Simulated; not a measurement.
## Electronic structure of Ti₃Al in real space

```
CELL_PARAMETERS angstrom
2.86094 0.00000 0.00000
0.00000 0.00000 -9.05134
-1.43047 2.47765 0.00000
ATOMIC_POSITIONS crystal
Ti 0.50161 0.00000 0.28006
Ti 0.39051 0.24848 0.68512
Ti 0.39051 0.75152 0.68512
Al 0.75660 0.50000 0.36236
```

Space group Pm; a point of a scan over the structure, not its minimum; a cell that goes back to a database of computed crystals (as listed there, or changed since), not necessarily the ambient phase; not relaxed (largest force 0.3 eV/Å); computed without spin polarisation; PAW files of the earlier set (soft_1).

These are results of an electronic-structure code, DFT LDA, scalar-relativistic, plane waves, PAW, not measurements.

Core electrons are frozen (PAW), and the valence fields are smoothed inside the atomic spheres.

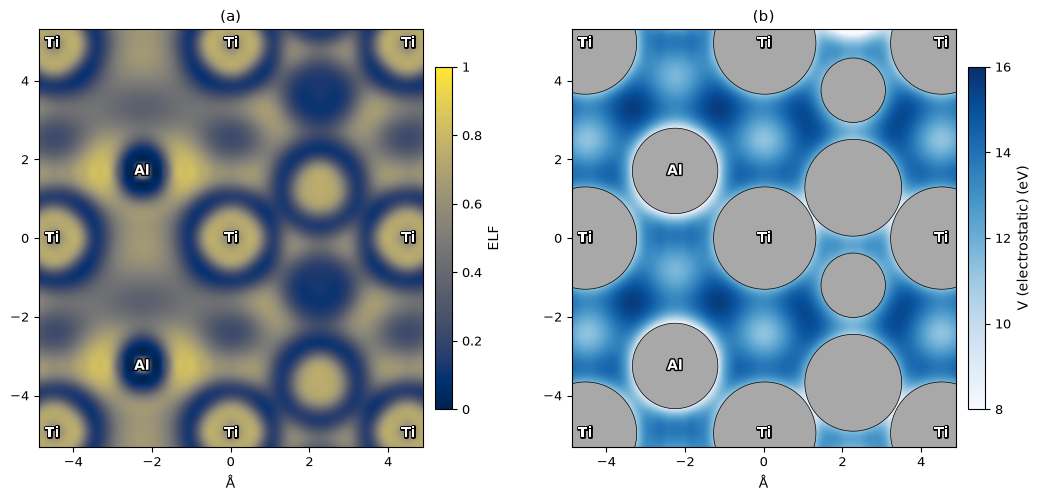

Figure 1. (a) electron localisation function; (b) electrostatic potential (local pseudopotential plus Hartree) felt by an electron on the (101) plane of the conventional cell. Grey discs cover the atomic cores in the potential map.

What does the map show?

- The section cuts through Ti and Al sites.
- Atoms just off the plane (Ti, 0.4 Å away) can leave unmarked features too.
- Ti–Al (2.85 Å): the ELF is about 0.40 at the midpoint.
- The features right at Ti lie inside the PAW spheres, where the map follows smoothed inner orbitals and isn't to be read closely.
- Outside the cores the potential energy rises away from the atoms and is highest about 1.9 Å from the nearest atoms; its zero is arbitrary.

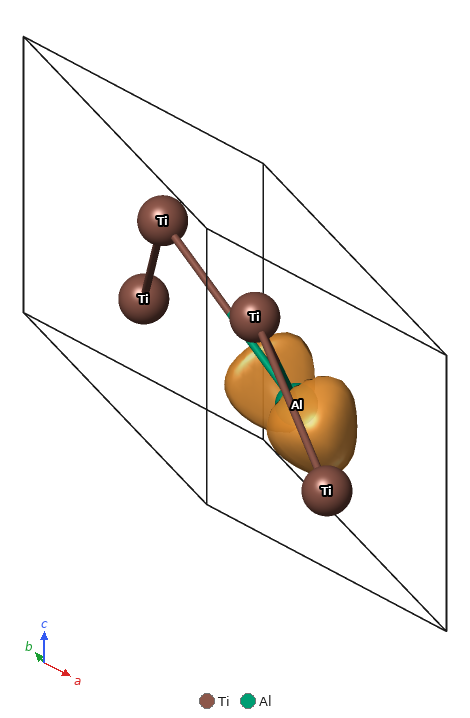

Figure 2. Isosurface of the electron localisation function at 0.75 (orange), seen slightly off an axis. Core shells and regions of very low density are left out. Sticks mark near contacts.

What do the ELF domains correspond to?

The surface consists of two pockets between the atoms, centred on no nucleus (multi-centre or interstitial), counted in one cell of 4 atoms. Any copies at cell faces, edges or corners count once. Profiles from the grid: Ti–Ti (2.62 Å): the ELF is about 0.15 at the midpoint; no localised pair shows between them. Ti–Al (2.77 Å): the ELF is about 0.40 at the midpoint.

Does the calculation make it a metal, or give it a gap?

It is metallic or semimetallic at this level of theory: no gap opens.

Cost: the LDA single point behind this (4 atoms in its input) took 1.8 min (wall time) on 2 threads of Arm Neoverse N1, with a peak memory of 0.92 GiB. Command: `dft run input.yaml --threads 2 --pin off --max-ram 4096MiB --backend cpu --events-out ev --progress --plain --runs-dir out`. The host was shared with other jobs. The program was a development build.
